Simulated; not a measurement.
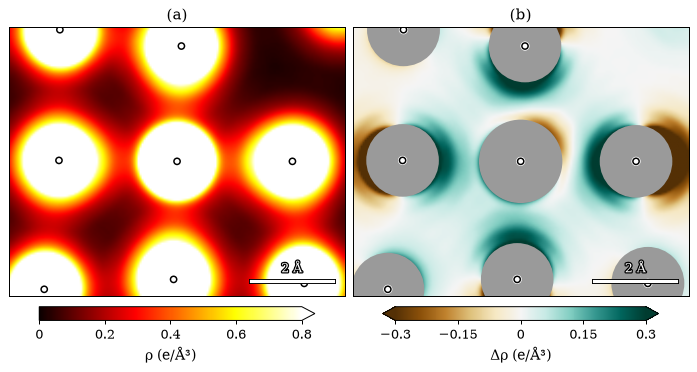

A point defect in GeSb4Te7, in a 48-site supercell (relaxed): (a) valence pseudo-density and (b) its difference from the perfect crystal, on a plane through the defect site (centre) and two of its neighbours; periodic copies of the defect may show near the edges. Circles mark nuclei; grey discs cover the cores in (b).

Host space group P-3m1; k mesh 3×3×1, Gaussian smearing of 0.05 eV; spin-polarised. The host cell comes from a database of computed structures, not from a measurement. Periodic copies of the defect are only 8.6 Å apart, so its states may overlap. The defect started at one place with small seeded moments; other sites and spin states weren't tried.

Theory: DFT PBE, scalar-relativistic, plane waves, PAW.

Q: Which defect is it: Ta on an antimony site, interstitial Li or a tellurium vacancy?

A: Ta on an antimony site: the site holds an atom whose density differs from that of its host twins. Counted by group, the number of valence electrons is unchanged (the map also holds the semicore shells that the PAW files keep).

Run times: 11 min (neutral defect) and 35 s (perfect supercell), on 8 threads of Arm Neoverse V1, with other jobs on the host.
